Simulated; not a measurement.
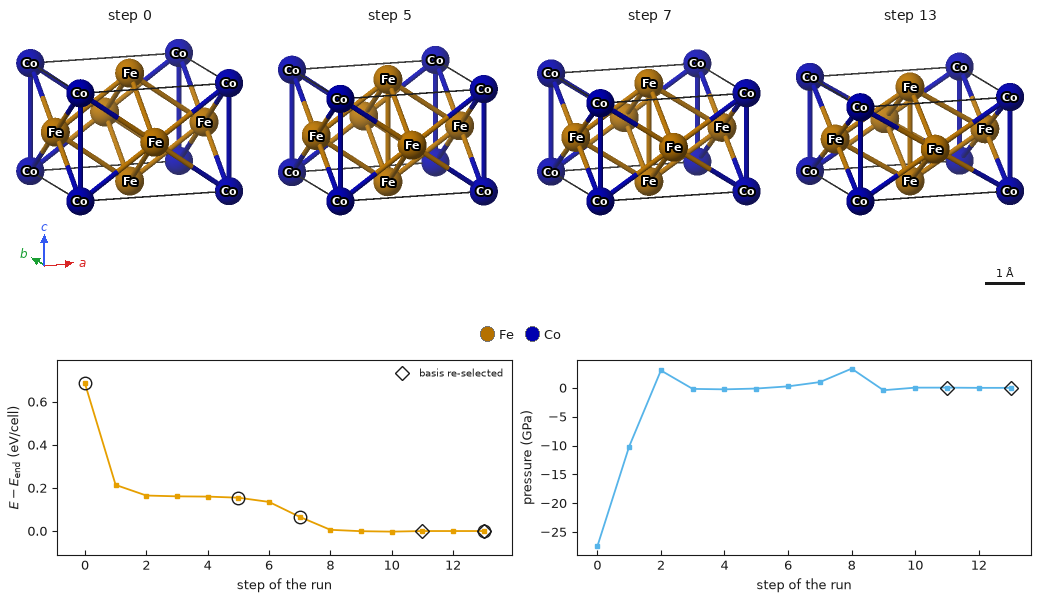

Frames of a relaxation of a crystal of Fe$_{3}$Co (set up in P4/mmm), marked on the history of the run. Style: ball-and-stick. Shown: the cell of the calculation, slightly off an axis.

Case: no spin polarisation.

Method: DFT PBEsol, scalar-relativistic, plane waves, PAW. Set-up: plane-wave cutoff 420 eV; k-point mesh 10 × 10 × 14; occupations gaussian; smearing width 0.1 eV; no spin polarisation; cell and atoms relaxed; force threshold 0.01 eV/Å; at most 60 steps.

**What happens along the run?**

No atom moves by more than 0.005 Å relative to the cell. The drawn cell changes as follows: a = b 4.024 → 4.051 Å (+0.7 %), c 2.828 → 2.462 Å (−12.9 %); the volume changes by −11.7 %. Near-neighbour distances that change, for instance: Fe–Fe 2.828 → 2.462 Å, Co–Co 2.828 → 2.462 Å, Co–Fe 2.459 → 2.370 Å, Fe–Fe 2.459 → 2.370 Å. The space group stays P4/mmm (No. 123). The energy falls by 0.685 eV per cell of the calculation in 11 accepted moves (13 points after the start). All forces vanish by symmetry, so only the cell relaxes. The pressure goes from −27.50 to 0.00 GPa. At 2 points the geometry stayed and the basis and grid were re-selected for the new cell (energy shift of 2.7 meV per cell of the calculation at most each time). Cost: 94 s on 1 thread of AMD EPYC 9R45 96-Core Processor (Zen 5), with other jobs on the host, peak memory 0.59 GiB. Energy changes below include the shifts from bases selected anew. From step 0 to 5: volume −11.7 %, energy −0.530 eV per cell of the calculation. From step 5 to 7: volume −0.4 %, energy −88.8 meV per cell of the calculation. From step 7 to 13: volume +0.5 %, energy −66.0 meV per cell of the calculation.

```csv
step,"E − E(0), meV/atom","pressure, GPa","volume, Å³/atom",note
0,0.00,-27.50,11.445,
1,-117.72,-10.20,10.489,
2,-130.04,3.02,9.997,
3,-130.97,-0.18,10.104,
4,-131.28,-0.26,10.107,
5,-132.54,-0.12,10.102,
6,-137.44,0.26,10.087,
7,-154.75,1.00,10.057,
8,-169.80,3.33,10.001,
9,-171.41,-0.41,10.113,
10,-171.92,0.04,10.102,
11,-171.23,0.04,10.102,"same geometry, new basis"
12,-171.23,0.00,10.103,
13,-171.23,0.00,10.103,"same geometry, new basis"
```

Limits of the set-up: an element that often carries a moment was run without spin polarisation.
